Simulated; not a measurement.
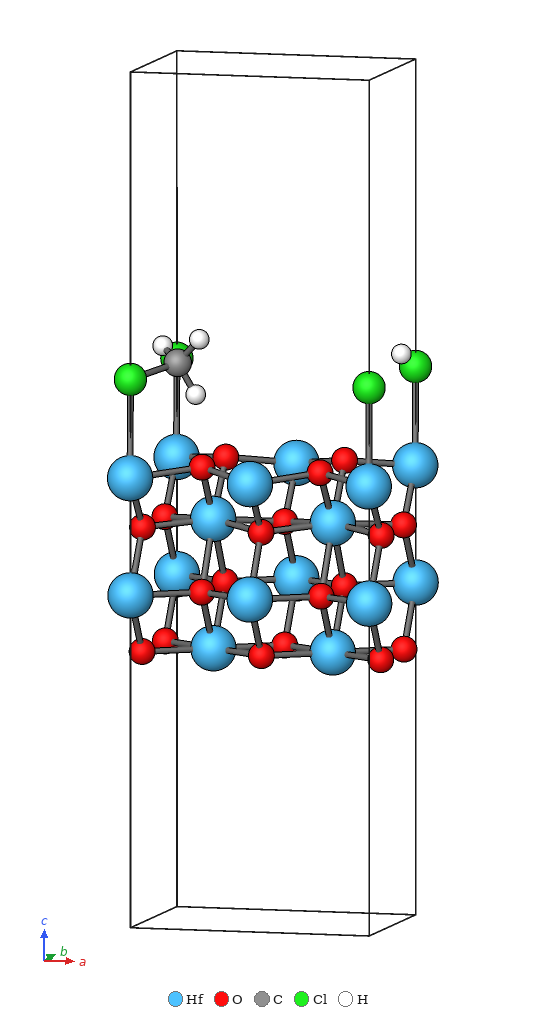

The crystal in a ball-and-stick representation, seen from the side at a slight tilt. The parallelepiped is the simulation cell.

Hf8H3CClO16, a = 7.21 Å, b = 5.10 Å, c = 25.12 Å, α = 90.00°, β = 90.00°, γ = 90.00°.

Level of theory and settings: unnamed code, DFT PBE, scalar-relativistic, plane waves, PAW, 420 eV cutoff, k-points on a 2×3×1 grid, Gaussian smearing of 0.05 eV, no spin polarisation.

Question: Does it come out as a metal, or with a gap?

Answer: A semiconductor at this level, with a gap of 1.66 eV on the k-mesh (the true edges may lie between mesh points, so the gap can be somewhat smaller).

Origin of the cell: a structure based on an entry of the Crystallography Open Database, from which, or from its relaxed cell, a slab was cut and an adsorbate added. The atoms were relaxed in a fixed cell with DFT PBE, scalar-relativistic, plane waves, PAW, but for twelve held in place.

Some atoms or directions were held in place while the rest relaxed, and force components of up to 4.6 eV/Å remain.

The PBE relaxation behind this (29 atoms in its input) took 3.3 min of wall time on 4 threads of AMD EPYC 9R45 (Zen 5), with a peak memory of 2.8 GiB. Command: `dft run input.yaml --threads 4 --pin off --max-ram 10240MiB --backend cpu --events-out ev --progress --plain --runs-dir out`. The host was shared with other jobs. The program was a development build.
